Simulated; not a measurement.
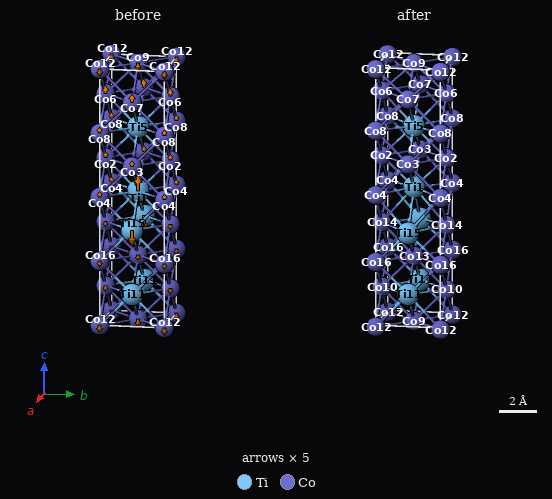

The structure of an interface cell of composition TiCo3 before (left) and after (right) a relaxation, at one scale. The orange arrows give the displacements (the part carried along by the change of the cell is left out), 5 times their true length.

A ball-and-stick model of the cell of the calculation (origin shifted), seen slightly off an axis.

Case: antiphase boundary on (0 0 1), shift by [0.5, 0, 0.5] of the cube.

All numbers below come from an electronic-structure code, DFT PBE, scalar-relativistic, plane waves, PAW. Settings: plane-wave cutoff 420 eV; k-point mesh 10 × 10 × 3; occupations gaussian; smearing width 0.1 eV; collinear spin; cell relaxed at fixed a, b, alpha, beta, gamma; force threshold 0.02 eV/Å; at most 45 steps.

### What changed between the two?

The run was cut off at its time limit before it had confirmed the relaxation, so the last structure need not be the relaxed one. Over 2 geometry steps the energy falls by 0.752 eV per cell of the calculation. Largest force component: 2.7 eV/Å at the start, 0.095 eV/Å at the end. Pressure: 0.21 GPa at the start and −1.41 GPa at the end. The largest moves relative to the cell, 0.19 Å, are those of Ti1 and Ti15. Ti1 goes along +c. By element the largest moves are Ti 0.19 Å, Co 0.10 Å. Cell: a = b unchanged at 3.605 Å, c 14.419 → 14.497 Å (+0.5 %). Volume +0.5 %. Near-neighbour distances that change, for instance: Ti1–Ti15 2.549 → 2.832 Å, Co4–Ti15 2.549 → 2.740 Å, Co7–Co9 2.549 → 2.421 Å, Co6–Co12 2.549 → 2.430 Å. The program noted that the starting moments weren't kept.

The PBE cell relaxation behind this (16 atoms in its input) was stopped at its time limit after 23 min of wall time on 4 threads of Intel Xeon at 2.5 GHz (Skylake/Cascade Lake), with a peak memory of 3 GiB. The command was `dft run input.yaml --threads 4 --pin off --max-ram 11264MiB --backend cpu --events-out ev --progress --plain --runs-dir out`. The host was shared with other jobs. The program was a development build.
